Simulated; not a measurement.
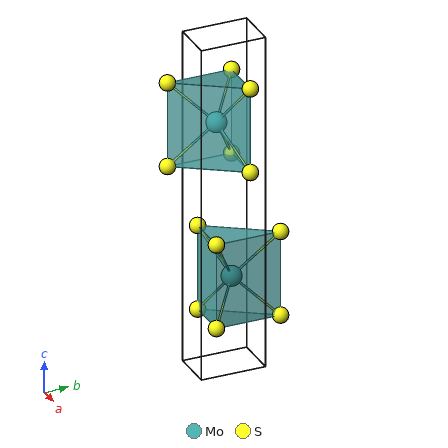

System: MoS₂, space group P6_3/mmc (No. 194). The picture shows the cell.

Input file:
```
crystal:
  lattice:
    - [3.169, 0.0, 0.0]
    - [-1.5845, 2.7444345046, 0.0]
    - [0.0, 0.0, 12.324]
  atoms:
    - { symbol: Mo, position: [0.6666666667, 0.3333333333, 0.75] }
    - { symbol: Mo, position: [0.3333333333, 0.6666666667, 0.25] }
    - { symbol: S, position: [0.6666666667, 0.3333333333, 0.377] }
    - { symbol: S, position: [0.3333333333, 0.6666666667, 0.877] }
    - { symbol: S, position: [0.6666666667, 0.3333333333, 0.123] }
    - { symbol: S, position: [0.3333333333, 0.6666666667, 0.623] }
hamiltonian:
  xc: pbe
  pseudopotentials: { kind: paw }
kpoints:
  mp_grid: { grid: [8, 8, 2] }
scf:
  occupations: { method: fixed }
phonons:
  method: dfpt
  dielectric: true
  rigid_motions: translations
```

Launched with:
```bash
dft run input.yaml --threads 2 --pin off --max-ram 5632MiB --backend cpu --events-out ev --progress --plain --runs-dir out
```

Computed with an electronic-structure code: Born effective charges by linear response at the zone centre, in units of the proton charge, Cartesian axes of the given cell; plane-wave DFT, no spin polarisation. Level: PBE.

| setting | value |
| --- | --- |
| k mesh | 8×8×2 |
| occupations | fixed |
| potentials | built-in PAW |
| wave cutoff | 420 eV |
| density cutoff | 1680 eV |
| program settings | xc grid level 2, xc grid task dfpt_response |

Predict the mean Born effective charge of each atom. The cases: Mo 1; Mo 2; S 1; S 2; S 3; S 4.

Mo 1 and Mo 2 share the largest size, 0.88 e, and the charges add up to 0.00 e. Mo 1 and Mo 2 are equally anisotropic; for Mo 1: its diagonal components run from −1.00 to −0.64 e.

| atom | mean Born effective charge (e) | Born charge xx (e) | Born charge zz (e) |
| --- | --- | --- | --- |
| Mo 1 | −0.882 | −1.002 | −0.642 |
| Mo 2 | −0.882 | −1.002 | −0.642 |
| S 1 | 0.441 | 0.501 | 0.321 |
| S 2 | 0.441 | 0.501 | 0.321 |
| S 3 | 0.441 | 0.501 | 0.321 |
| S 4 | 0.441 | 0.501 | 0.321 |

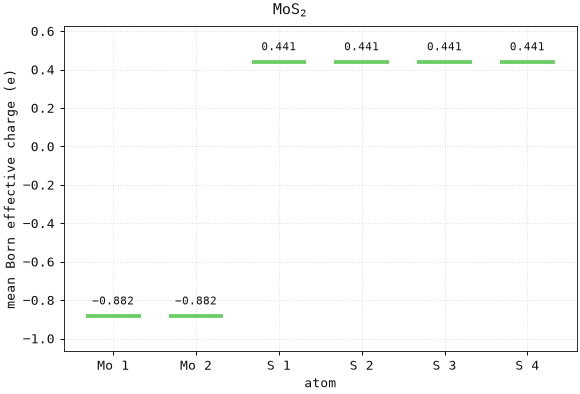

Timing: the PBE phonon run behind this took 2.1 min (wall time) on 2 threads of Arm Neoverse V1, with a peak memory of 0.96 GiB. The host was shared, so the time is rough. The program was a development build.
